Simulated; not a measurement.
**Field-gradient calculation, with input and output: CaAl₂Si₂H₄O₁₀ (part 1 of 2)**

System: CaAl₂Si₂H₄O₁₀ (Cmcm, 38 atoms in the cell).
Method: DFT, r2SCAN, plane-wave PAW, default files, scalar-relativistic, no spin polarisation.

The structure derives from a Materials Project entry. It belongs to a series of runs on one base structure; here: functional r2SCAN. Figures and captions count atoms from 1; the log counts them from 0 in places.

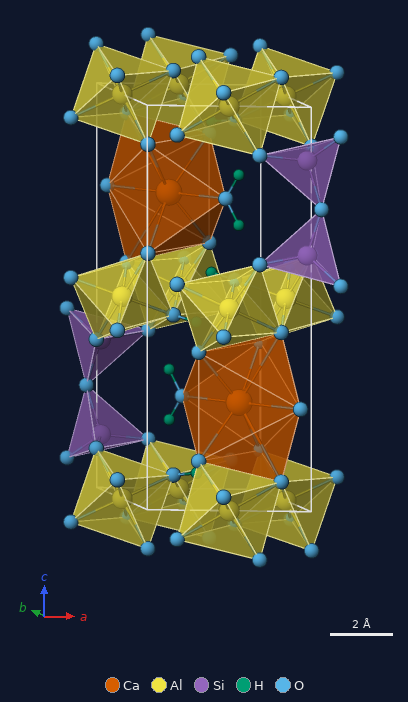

**Figure 1.** The input geometry (polyhedral view of the cell of the calculation, seen slightly off an axis; polyhedra are completed across the faces of the cell).

## Key numbers

- outcome: converged
- space group (tolerance 0.01 Å): Cmcm (63)
- electrons treated: 176
- free energy: −19905.7345 eV
- Fermi energy: 7.551 eV
- gap on the k-point mesh: 5.84 eV
- pressure: −5.67 GPa
- field gradient V_zz (10²¹ V/m²): Ca −1.21, Ca −1.21, Al 1.74, Al 1.74, Al 1.74, Al 1.74, Si 2.45, Si 2.45 (the first 8 of 38 sites)
- largest force (length of the vector): 0.529 eV/Å
- hardware: 1 thread of Intel Xeon (Granite Rapids), 192 GiB of memory available, shared host
- wall time: 1.7 min
- peak memory: 1.7 GiB

The cell is under a tension of 5.7 GPa at this level, so it is not at its volume of zero pressure.

## Input file
```yaml
crystal:
  lattice:
    - [2.94967, -4.450627, 0.0]
    - [2.94967, 4.450627, 0.0]
    - [0.0, 0.0, 13.266029]
  atoms:
    - { symbol: Ca, position: [0.664177, 0.335823, 0.25] }
    - { symbol: Ca, position: [0.335823, 0.664177, 0.75] }
    - { symbol: Al, position: [0.5, 0.0, 0.5] }
    - { symbol: Al, position: [0.0, 0.5, 0.5] }
    - { symbol: Al, position: [0.5, 0.0, 0.0] }
    - { symbol: Al, position: [0.0, 0.5, 0.0] }
    - { symbol: Si, position: [0.018037, 0.981963, 0.367391] }
    - { symbol: Si, position: [0.981963, 0.018037, 0.632609] }
    - { symbol: Si, position: [0.018037, 0.981963, 0.132609] }
    - { symbol: Si, position: [0.981963, 0.018037, 0.867391] }
    - { symbol: H, position: [0.337426, 0.662574, 0.312085] }
    - { symbol: H, position: [0.662574, 0.337426, 0.687915] }
    - { symbol: H, position: [0.337426, 0.662574, 0.187915] }
    - { symbol: H, position: [0.662574, 0.337426, 0.812085] }
    - { symbol: H, position: [0.465031, 0.534969, 0.436587] }
    - { symbol: H, position: [0.534969, 0.465031, 0.563413] }
    - { symbol: H, position: [0.465031, 0.534969, 0.063413] }
    - { symbol: H, position: [0.534969, 0.465031, 0.936587] }
    - { symbol: O, position: [0.951087, 0.048913, 0.25] }
    - { symbol: O, position: [0.048913, 0.951087, 0.75] }
    - { symbol: O, position: [0.347583, 0.110636, 0.384772] }
    - { symbol: O, position: [0.110636, 0.347583, 0.615228] }
    - { symbol: O, position: [0.347583, 0.110636, 0.115228] }
    - { symbol: O, position: [0.110636, 0.347583, 0.884772] }
    - { symbol: O, position: [0.652417, 0.889364, 0.615228] }
    - { symbol: O, position: [0.889364, 0.652417, 0.384772] }
    - { symbol: O, position: [0.652417, 0.889364, 0.884772] }
    - { symbol: O, position: [0.889364, 0.652417, 0.115228] }
    - { symbol: O, position: [0.860514, 0.139486, 0.43476] }
    - { symbol: O, position: [0.139486, 0.860514, 0.56524] }
    - { symbol: O, position: [0.860514, 0.139486, 0.06524] }
    - { symbol: O, position: [0.139486, 0.860514, 0.93476] }
    - { symbol: O, position: [0.356576, 0.643424, 0.447931] }
    - { symbol: O, position: [0.643424, 0.356576, 0.552069] }
    - { symbol: O, position: [0.356576, 0.643424, 0.052069] }
    - { symbol: O, position: [0.643424, 0.356576, 0.947931] }
    - { symbol: O, position: [0.398021, 0.601979, 0.25] }
    - { symbol: O, position: [0.601979, 0.398021, 0.75] }
kpoints:
  mp_grid: { grid: [5, 5, 2] }
scf:
  occupations: { method: fermi_dirac, width: 0.02 }
hamiltonian:
  xc: r2scan
  pseudopotentials: { kind: paw }
output:
  forces: true
  stress: true
  populations: true
  efg:
    quadrupole_moments_barn: { Ca: -0.0408, Al: 0.1466, H: 0.00285783, O: -0.02558 }
    contact_densities: true
  write_density: true
  write_potential: true
  elf: true
  volumetric_format: npy
```

Run as:
```bash
dft run input.yaml --threads 1 --pin off --max-ram 2560MiB --backend cpu --events-out ev --progress --plain --runs-dir out
```

## What the program printed
```
Engine: dft, x86_64-unknown-linux-gnu
Pseudopotentials: kind: paw
Pseudopotential: Ca, paw, valence charge 10, recommended cutoff 500 eV (meta_gga), Ca.paw
Pseudopotential: Al, paw, valence charge 3, recommended cutoff 500 eV (meta_gga), Al.paw
Pseudopotential: Si, paw, valence charge 4, recommended cutoff 500 eV (meta_gga), Si.paw
Pseudopotential: H, paw, valence charge 1, recommended cutoff 500 eV (meta_gga), H.paw
Pseudopotential: O, paw, valence charge 6, recommended cutoff 500 eV (meta_gga), O.paw
Functional definition: r2SCAN
  parameter k0 = 0.174
  parameter k1 = 0.065
  parameter a1 = 4.9479
  exchange = r2scan_x(k0 = k0, k1 = k1, a1 = a1)
  correlation = r2scan_c
Crystal: 38 atoms, lattice volume = 348.310 Å³
Basis set: ecut = 500 eV, 8835 PW (Γ), exchange–correlation on 160×160×400 points (64 copies of the dense FFT grid, shifted against one another)
Bands: 126, of which v1, the nominal top of the filled ones, is band 88 counted from 1 (87 counted from 0)
Symmetry: 8 space group operations
Space group: Cmcm (ITA 63), of the structure as read, at distance tolerance 7.0e-5 Å
k-points: 18 of 50
Non-local potential: Ca, projectors of the file, l = 0: 3, l = 1: 2, l = 2: 2
Non-local potential: Al, projectors of the file, l = 0: 2, l = 1: 2, l = 2: 1
Non-local potential: Si, projectors of the file, l = 0: 2, l = 1: 2, l = 2: 2
Non-local potential: H, projectors of the file, l = 0: 2, l = 1: 1
Non-local potential: O, projectors of the file, l = 0: 2, l = 1: 2, l = 2: 1
PAW form: soft (Blöchl's): semilocal exchange-correlation on the pseudo side does not see the compensation charge
PAW frozen core: Ca, regenerated for the run's functional (the file was generated under x = pbe(κ = 0.804, μ = 0.2195149727645171), c = pbe(β = 0.06672455060314922))
PAW frozen core: Al, regenerated for the run's functional (the file was generated under x = pbe(κ = 0.804, μ = 0.2195149727645171), c = pbe(β = 0.06672455060314922))
PAW frozen core: Si, regenerated for the run's functional (the file was generated under x = pbe(κ = 0.804, μ = 0.2195149727645171), c = pbe(β = 0.06672455060314922))
PAW frozen core: O, regenerated for the run's functional (the file was generated under x = pbe(κ = 0.804, μ = 0.2195149727645171), c = pbe(β = 0.06672455060314922))
PAW one-centre angular grid: Ca, 302 points (default); XC on 160 Gauss nodes
PAW one-centre angular grid: Al, 302 points (default); XC on 160 Gauss nodes
PAW one-centre angular grid: Si, 302 points (default); XC on 160 Gauss nodes
PAW one-centre angular grid: H, 302 points (default); XC on 160 Gauss nodes
PAW one-centre angular grid: O, 302 points (default); XC on 160 Gauss nodes
Initial density: superposition of atomic densities (neutral atoms: chi_scale 0, normalization atom), corrected by the library's trained network
Initial wavefunctions: pseudopotential atomic-orbital guess
Functional: x = r2scan, c = r2scan; τ floored in thin density (d = 2e-4 eV/Å³)
SCF iter   1: F=—  HF=-19905.043369 eV  |F-HF|=—  |Δ(HF+E_count)|=         —  Δρ=8.16e-3  dr2=2.28e-1  dr2_τ=2.23e0  ethr=1.77e-3  ⟨swp⟩=9.2  Hψ=12144  notcnv=0  defer=338
preconditioner: auto → Resta (q_TF=auto, 2.435 Å⁻¹)  ε∞=3.1  [insulator: Δε(μ)=5.857 eV  Ē_g=18.202 eV  σ=0.020 eV  W_gap=1.00  n_scr=86 (ndim 8)  ℏωp=26.1 eV  f_vac=0.012  D(μ)=0.00/eV (n_scr^D=0)  ε∞_Penn≈3.1]
SCF iter   2: F=—  HF=-19905.749585 eV  |F-HF|=—  |Δ(HF+E_count)|=   7.06e-1  Δρ=5.01e-3  dr2=5.86e-2  dr2_τ=5.07e-3  ethr=1.30e-4  ⟨swp⟩=3.0  Hψ=4426  notcnv=0  defer=536
SCF iter   3: F=—  HF=-19905.735025 eV  |F-HF|=—  |Δ(HF+E_count)|=   1.46e-2  Δρ=1.14e-3  dr2=3.84e-3  dr2_τ=7.85e-4  ethr=3.33e-5  ⟨swp⟩=2.8  Hψ=2994  notcnv=0  defer=536
SCF iter   4: F=—  HF=-19905.734682 eV  |F-HF|=—  |Δ(HF+E_count)|=   3.43e-4  Δρ=4.55e-4  dr2=4.14e-4  dr2_τ=1.16e-4  ethr=2.18e-6  ⟨swp⟩=2.4  Hψ=3427  notcnv=0  defer=536
SCF iter   5: F=—  HF=-19905.734630 eV  |F-HF|=—  |Δ(HF+E_count)|=   5.16e-5  Δρ=1.32e-4  dr2=4.16e-5  dr2_τ=5.82e-6  ethr=2.36e-7  ⟨swp⟩=2.4  Hψ=3314  notcnv=0  defer=536
SCF iter   6: F=—  HF=-19905.734489 eV  |F-HF|=—  |Δ(HF+E_count)|=   1.41e-4  Δρ=6.01e-5  dr2=1.01e-5  dr2_τ=1.36e-6  ethr=2.36e-8  ⟨swp⟩=2.2  Hψ=3733  notcnv=0  defer=536
SCF iter   7: F=—  HF=-19905.734487 eV  |F-HF|=—  |Δ(HF+E_count)|=   1.72e-6  Δρ=1.61e-5  dr2=6.93e-7  dr2_τ=8.35e-8  ethr=5.75e-9  ⟨swp⟩=2.1  Hψ=3032  notcnv=0  defer=536
SCF iter   8: F=—  HF=-19905.734488 eV  |F-HF|=—  |Δ(HF+E_count)|=   1.21e-7  Δρ=7.26e-6  dr2=1.58e-7  dr2_τ=2.28e-8  ethr=5.68e-11  ⟨swp⟩=21.0  Hψ=21845  notcnv=0
SCF iter   9: F=-19905.734487 eV  HF=-19905.734487 eV  |F-HF|=8.33e-10  |Δ(HF+E_count)|=   2.51e-8  Δρ=1.19e-6  dr2=4.05e-9  dr2_τ=5.86e-10  ethr=5.68e-11  ⟨swp⟩=9.6  Hψ=13720  notcnv=0
SCF 1 converged in 9 iterations: F = -19905.734487 eV  dr2 = 4.05e-9
  greatest PAW one-centre occupation: 0.995 electrons in one spin orbital (limit 2), on the Ca atom at site 1 (counted from 0), in its partial waves of l = 0
```

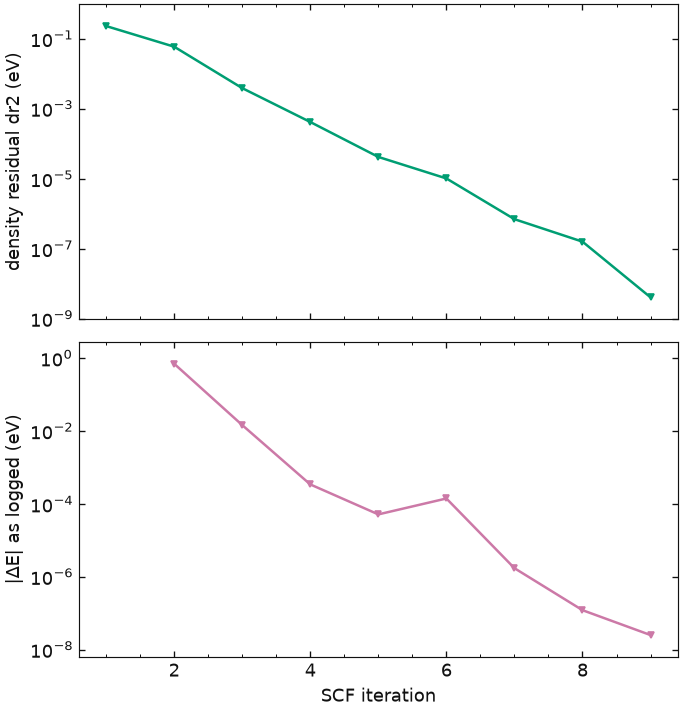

**Figure 2.** Convergence of the self-consistent field: density residual dr2 and size of the energy change against the SCF iteration. The residual falls at every step.

```
SCF converged after 9 iterations
Free energy (F): -19905.734487 eV
Harris-Foulkes:  -19905.734487 eV  (|F-HF|=8.33e-10)
Internal energy: -19905.734487 eV  (E = F + TS)
E sigma→0 (E₀):  -19905.734487 eV
Fermi energy:    7.550834 eV
--- Per-component energies (eV) ---
  E_band       = -698.334158
  E_kinetic    = 4526.529192
  E_local      = -9140.547164  (includes V_loc(G=0)·N_el)
  E_nonlocal   = 1211.196619
  E_hartree    = 3195.311027
  E_xc         = -2187.272638
  E_vxc        = -2964.276122  (∫ρ·V_xc dr)
  E_paw        = -8914.257691  (= ΣΔE_a)
  E_vpaw       = -907.066315  (= ΣTr[D̂ρ^β])
  E_aug_tail   = 0.017642  (compensation charges beyond the density's cutoff)
  E_vtau       = 185.190423  (kinetic-family band-sum trace: ∫τ·v_τ [+ j·A + Jᵃ·Aᵃ] dr)
  E_ewald      = -8595.085161
  E_core_change = -1.626313  (= ΣΔE_core)
  E_smearing   = -0.000000  (= −TS)
  E_closure    = -0.000000  (closes the sum)
  Σ components = -19905.734487   (vs F -19905.734487, Δ=0.00e0)
--- Forces (eV/Å), atoms counted from 1 ---
  atom   1  Ca    -0.00000000    -0.02503865     0.00000000
  atom   2  Ca     0.00000000     0.02503865     0.00000000
  atom   3  Al    -0.00000000     0.00000000     0.00000000
  atom   4  Al     0.00000000    -0.00000000     0.00000000
  atom   5  Al     0.00000000     0.00000000    -0.00000000
  atom   6  Al     0.00000000    -0.00000000    -0.00000000
  atom   7  Si    -0.00000000    -0.01434222     0.00306507
  atom   8  Si     0.00000000     0.01434222    -0.00306507
  atom   9  Si    -0.00000000    -0.01434222    -0.00306507
  atom  10  Si     0.00000000     0.01434222     0.00306507
  atom  11  H      0.00000000    -0.23973236    -0.43103238
  atom  12  H      0.00000000     0.23973236     0.43103238
  atom  13  H      0.00000000    -0.23973236     0.43103238
  atom  14  H      0.00000000     0.23973236    -0.43103238
  atom  15  H      0.00000000     0.52479768     0.06776589
  atom  16  H     -0.00000000    -0.52479768    -0.06776589
  atom  17  H      0.00000000     0.52479768    -0.06776589
  atom  18  H     -0.00000000    -0.52479768     0.06776589
  atom  19  O     -0.00000000    -0.23989835     0.00000000
  atom  20  O      0.00000000     0.23989835     0.00000000
  atom  21  O     -0.37384437     0.17513893     0.04904201
  atom  22  O     -0.37384437    -0.17513893    -0.04904201
  atom  23  O     -0.37384437     0.17513893    -0.04904201
  atom  24  O     -0.37384437    -0.17513893     0.04904201
  atom  25  O      0.37384437    -0.17513893    -0.04904201
  atom  26  O      0.37384437     0.17513893     0.04904201
  atom  27  O      0.37384437    -0.17513893     0.04904201
  atom  28  O      0.37384437     0.17513893    -0.04904201
  atom  29  O      0.00000000    -0.20614512    -0.09886127
  atom  30  O      0.00000000     0.20614512     0.09886127
  atom  31  O      0.00000000    -0.20614512     0.09886127
  atom  32  O      0.00000000     0.20614512    -0.09886127
  atom  33  O     -0.00000000    -0.36847623     0.04763321
  atom  34  O      0.00000000     0.36847623    -0.04763321
  atom  35  O     -0.00000000    -0.36847623    -0.04763321
  atom  36  O      0.00000000     0.36847623     0.04763321
  atom  37  O      0.00000000     0.47684827     0.00000000
  atom  38  O     -0.00000000    -0.47684827     0.00000000
  max |Σ_I F_I| component: 1.67e-16 eV/Å
--- Stress (GPa, compression-positive) ---
       -5.602553       0.000000      -0.000000
        0.000000      -5.766575       0.000000
       -0.000000       0.000000      -5.626048
  P = ⅓ Tr σ = -5.6651 GPa (-56.651 kbar)
--- PAW observables at the nuclei: V_zz in 10²¹ V/m², potentials from the cell's mean, atoms counted from 1 ---
  atom   1  Ca V_zz =    -1.212928   η = 0.1659   by run symmetry: allowed   C_q = +1.1966 MHz
            electrostatic potential = -2213.525003 V   contact ρ = 41203.036042 e/Å³
  atom   2  Ca V_zz =    -1.212928   η = 0.1659   by run symmetry: allowed   C_q = +1.1966 MHz
            electrostatic potential = -2213.525003 V   contact ρ = 41203.036042 e/Å³
  atom   3  Al V_zz =    +1.739774   η = 0.2992   by run symmetry: allowed   C_q = +6.1671 MHz
            electrostatic potential = -1226.792231 V   contact ρ = 10059.835534 e/Å³
  atom   4  Al V_zz =    +1.739774   η = 0.2992   by run symmetry: allowed   C_q = +6.1671 MHz
            electrostatic potential = -1226.792231 V   contact ρ = 10059.835534 e/Å³
  atom   5  Al V_zz =    +1.739774   η = 0.2992   by run symmetry: allowed   C_q = +6.1671 MHz
            electrostatic potential = -1226.792231 V   contact ρ = 10059.835534 e/Å³
  atom   6  Al V_zz =    +1.739774   η = 0.2992   by run symmetry: allowed   C_q = +6.1671 MHz
            electrostatic potential = -1226.792231 V   contact ρ = 10059.835534 e/Å³
  atom   7  Si V_zz =    +2.451969   η = 0.3066   by run symmetry: allowed
            electrostatic potential = -1356.632206 V   contact ρ = 12781.074780 e/Å³
  atom   8  Si V_zz =    +2.451969   η = 0.3066   by run symmetry: allowed
            electrostatic potential = -1356.632206 V   contact ρ = 12781.074780 e/Å³
  atom   9  Si V_zz =    +2.451969   η = 0.3066   by run symmetry: allowed
            electrostatic potential = -1356.632206 V   contact ρ = 12781.074780 e/Å³
  atom  10  Si V_zz =    +2.451969   η = 0.3066   by run symmetry: allowed
            electrostatic potential = -1356.632206 V   contact ρ = 12781.074780 e/Å³
  atom  11  H  V_zz =    +3.363680   η = 0.1209   by run symmetry: allowed   C_q = +0.2324 MHz
            electrostatic potential = -39.158894 V   contact ρ = 2.794623 e/Å³
  atom  12  H  V_zz =    +3.363680   η = 0.1209   by run symmetry: allowed   C_q = +0.2324 MHz
            electrostatic potential = -39.158894 V   contact ρ = 2.794623 e/Å³
  atom  13  H  V_zz =    +3.363680   η = 0.1209   by run symmetry: allowed   C_q = +0.2324 MHz
            electrostatic potential = -39.158894 V   contact ρ = 2.794623 e/Å³
  atom  14  H  V_zz =    +3.363680   η = 0.1209   by run symmetry: allowed   C_q = +0.2324 MHz
            electrostatic potential = -39.158894 V   contact ρ = 2.794623 e/Å³
  atom  15  H  V_zz =    +3.700726   η = 0.0159   by run symmetry: allowed   C_q = +0.2557 MHz
            electrostatic potential = -39.026406 V   contact ρ = 2.849270 e/Å³
  atom  16  H  V_zz =    +3.700726   η = 0.0159   by run symmetry: allowed   C_q = +0.2557 MHz
            electrostatic potential = -39.026406 V   contact ρ = 2.849270 e/Å³
  atom  17  H  V_zz =    +3.700726   η = 0.0159   by run symmetry: allowed   C_q = +0.2557 MHz
            electrostatic potential = -39.026406 V   contact ρ = 2.849270 e/Å³
  atom  18  H  V_zz =    +3.700726   η = 0.0159   by run symmetry: allowed   C_q = +0.2557 MHz
            electrostatic potential = -39.026406 V   contact ρ = 2.849270 e/Å³
  atom  19  O  V_zz =    +8.100956   η = 0.6259   by run symmetry: allowed   C_q = -5.0106 MHz
            electrostatic potential = -621.157267 V   contact ρ = 2149.109218 e/Å³
  atom  20  O  V_zz =    +8.100956   η = 0.6259   by run symmetry: allowed   C_q = -5.0106 MHz
            electrostatic potential = -621.157267 V   contact ρ = 2149.109218 e/Å³
  atom  21  O  V_zz =    +5.654957   η = 0.6730   by run symmetry: allowed   C_q = -3.4977 MHz
            electrostatic potential = -622.089845 V   contact ρ = 2150.091019 e/Å³
  atom  22  O  V_zz =    +5.654957   η = 0.6730   by run symmetry: allowed   C_q = -3.4977 MHz
            electrostatic potential = -622.089845 V   contact ρ = 2150.091019 e/Å³
  atom  23  O  V_zz =    +5.654957   η = 0.6730   by run symmetry: allowed   C_q = -3.4977 MHz
            electrostatic potential = -622.089845 V   contact ρ = 2150.091019 e/Å³
  atom  24  O  V_zz =    +5.654957   η = 0.6730   by run symmetry: allowed   C_q = -3.4977 MHz
            electrostatic potential = -622.089845 V   contact ρ = 2150.091019 e/Å³
  atom  25  O  V_zz =    +5.654957   η = 0.6730   by run symmetry: allowed   C_q = -3.4977 MHz
            electrostatic potential = -622.089845 V   contact ρ = 2150.091019 e/Å³
  atom  26  O  V_zz =    +5.654957   η = 0.6730   by run symmetry: allowed   C_q = -3.4977 MHz
            electrostatic potential = -622.089845 V   contact ρ = 2150.091019 e/Å³
  atom  27  O  V_zz =    +5.654957   η = 0.6730   by run symmetry: allowed   C_q = -3.4977 MHz
            electrostatic potential = -622.089845 V   contact ρ = 2150.091019 e/Å³
  atom  28  O  V_zz =    +5.654957   η = 0.6730   by run symmetry: allowed   C_q = -3.4977 MHz
            electrostatic potential = -622.089845 V   contact ρ = 2150.091019 e/Å³
  atom  29  O  V_zz =    -6.016671   η = 0.9405   by run symmetry: allowed   C_q = +3.7214 MHz
            electrostatic potential = -621.459576 V   contact ρ = 2149.368749 e/Å³
  atom  30  O  V_zz =    -6.016671   η = 0.9405   by run symmetry: allowed   C_q = +3.7214 MHz
            electrostatic potential = -621.459576 V   contact ρ = 2149.368749 e/Å³
  atom  31  O  V_zz =    -6.016671   η = 0.9405   by run symmetry: allowed   C_q = +3.7214 MHz
            electrostatic potential = -621.459576 V   contact ρ = 2149.368749 e/Å³
  atom  32  O  V_zz =    -6.016671   η = 0.9405   by run symmetry: allowed   C_q = +3.7214 MHz
            electrostatic potential = -621.459576 V   contact ρ = 2149.368749 e/Å³
  atom  33  O  V_zz =   +11.644778   η = 0.6081   by run symmetry: allowed   C_q = -7.2025 MHz
            electrostatic potential = -621.341632 V   contact ρ = 2148.878898 e/Å³
  atom  34  O  V_zz =   +11.644778   η = 0.6081   by run symmetry: allowed   C_q = -7.2025 MHz
            electrostatic potential = -621.341632 V   contact ρ = 2148.878898 e/Å³
  atom  35  O  V_zz =   +11.644778   η = 0.6081   by run symmetry: allowed   C_q = -7.2025 MHz
            electrostatic potential = -621.341632 V   contact ρ = 2148.878898 e/Å³
  atom  36  O  V_zz =   +11.644778   η = 0.6081   by run symmetry: allowed   C_q = -7.2025 MHz
            electrostatic potential = -621.341632 V   contact ρ = 2148.878898 e/Å³
  atom  37  O  V_zz =   -14.275954   η = 0.7929   by run symmetry: allowed   C_q = +8.8300 MHz
            electrostatic potential = -621.061149 V   contact ρ = 2149.344401 e/Å³
  atom  38  O  V_zz =   -14.275954   η = 0.7929   by run symmetry: allowed   C_q = +8.8300 MHz
            electrostatic potential = -621.061149 V   contact ρ = 2149.344401 e/Å³
```
